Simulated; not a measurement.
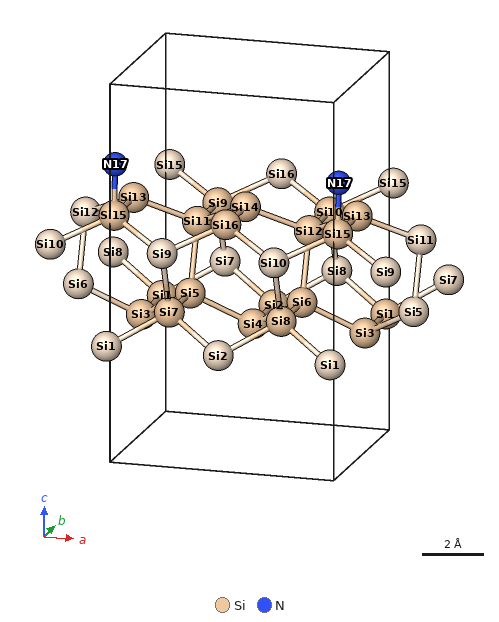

*The input geometry (ball-and-stick view of the cell of the calculation, with the vacuum cut short, seen slightly off an axis; neighbours outside the cell are drawn fainter; atoms are numbered from 1 in the order of the input).*

Near neighbours in the crystal (not all of them lie inside the picture): Si has 3 Si at 2.24 to 2.38 Å; Si has 4 Si at 2.31 to 2.38 Å; Si has 1 N at 1.72 Å and 3 Si at 2.24 to 2.31 Å; N has 1 Si at 1.72 Å.

# Run report: Si16N, single-point calculation (part 1 of 3)

- system: Si16N (slab, 17 atoms in the cell)
- method: DFT, PBE, plane waves, PAW, PAW set soft_1, spin-polarised

The structure derives from a Materials Project entry. Some settings of this run were made unusual or wrong on purpose. Figures and captions count atoms from 1; the log counts them from 0 in places.

Input:
```yaml
crystal:
  lattice:
    - [7.7021644573, 0.0, 0.0]
    - [0.0, 6.3646810416, 0.0]
    - [0.0, 0.0, 19.7525435307]
  atoms:
    - { symbol: Si, position: [0.0, 0.9370679285, 0.2025055656] }
    - { symbol: Si, position: [0.5, 0.9370679285, 0.2025055656] }
    - { symbol: Si, position: [0.0, 0.5629320715, 0.2025055656] }
    - { symbol: Si, position: [0.5, 0.5629320715, 0.2025055656] }
    - { symbol: Si, position: [0.25, 0.4370679285, 0.2587875163] }
    - { symbol: Si, position: [0.75, 0.4370679285, 0.2587875163] }
    - { symbol: Si, position: [0.25, 0.0629320715, 0.2587875163] }
    - { symbol: Si, position: [0.75, 0.0629320715, 0.2587875163] }
    - { symbol: Si, position: [0.25, 0.9333044702, 0.3720589481] }
    - { symbol: Si, position: [0.75, 0.9333044702, 0.3720589481] }
    - { symbol: Si, position: [0.25, 0.5666955298, 0.3720589481] }
    - { symbol: Si, position: [0.75, 0.5666955298, 0.3720589481] }
    - { symbol: Si, position: [0.0, 0.4259907582, 0.4177964989] }
    - { symbol: Si, position: [0.5, 0.4259907582, 0.4177964989] }
    - { symbol: Si, position: [0.0, 0.0740092418, 0.4177964989] }
    - { symbol: Si, position: [0.5, 0.0740092418, 0.4177964989] }
    - { symbol: "N", position: [0.0, 1.0926574249, 0.504874473], spin: 3.0 }
basis:
  ecutwfc: 420
kpoints:
  mp_grid: { grid: [4, 4, 1] }
hamiltonian:
  xc: pbe
  pseudopotentials: { kind: paw, paw: { folder: soft_1 } }
scf:
  occupations: { method: gaussian, width: 0.05 }
  convergence: { dr2_threshold: 1.0e-16 }
  max_iter: 60
output:
  forces: true
  eigenvalues: true
magnetization:
  spin_polarized: true
efield:
  axis: 3
  dipole_correction: true
  ramp_width: 0.04
```

Command:
```bash
dft run input.yaml --threads 4 --pin off --max-ram 12288MiB --backend cpu --events-out ev --progress --plain --runs-dir out
```

The program's output:
```
Engine: dft, x86_64-unknown-linux-gnu
Pseudopotentials: kind: paw
Pseudopotential: Si, paw, valence charge 4, recommended cutoff 420 eV (normal), [file]
Pseudopotential: N, paw, valence charge 5, recommended cutoff 420 eV (normal), [file]
Functional definition: PBE
  parameter kappa = 0.804
  parameter beta = 0.06672455060314922
  exchange = pbe_x(kappa = kappa, mu = beta*pi^2/3)
  correlation = pbe_c(beta = beta)
Crystal: 17 atoms, lattice volume = 968.306 Å³
Basis set: ecut = 420 eV, 18943 PW (Γ), exchange–correlation on 108×90×270 points (8 copies of the dense FFT grid, shifted against one another)
Bands: 53, of which v1, the nominal top of the filled ones, is band 35 counted from 1 (34 counted from 0)
Symmetry: 2 space group operations
k-points: 9 of 16 (time reversal used)
Non-local potential: Si, projectors of the file, l = 0: 2, l = 1: 2, l = 2: 1
Non-local potential: N, projectors of the file, l = 0: 2, l = 1: 2, l = 2: 1
PAW form: soft (Blöchl's): semilocal exchange-correlation on the pseudo side does not see the compensation charge
PAW one-centre angular grid: Si, 110 points (default); XC on 64 Gauss nodes
PAW one-centre angular grid: N, 110 points (default); XC on 64 Gauss nodes
Initial density: superposition of atomic densities (neutral atoms: chi_scale 0, normalization atom)
Starting moments: Σ|m| = 3 μB on 1 of 17 sites
Initial wavefunctions: pseudopotential atomic-orbital guess
Functional: x = pbe(κ = 0.804, μ = 0.2195149727645171), c = pbe(β = 0.06672455060314922)
```

Cost: the run behind this (17 atoms in its input) took 45 s of wall time on 4 threads of Intel Xeon Platinum 8488C (Sapphire Rapids), with a peak memory of 1.7 GiB. The host was shared, so the time is rough. The program was a development build.
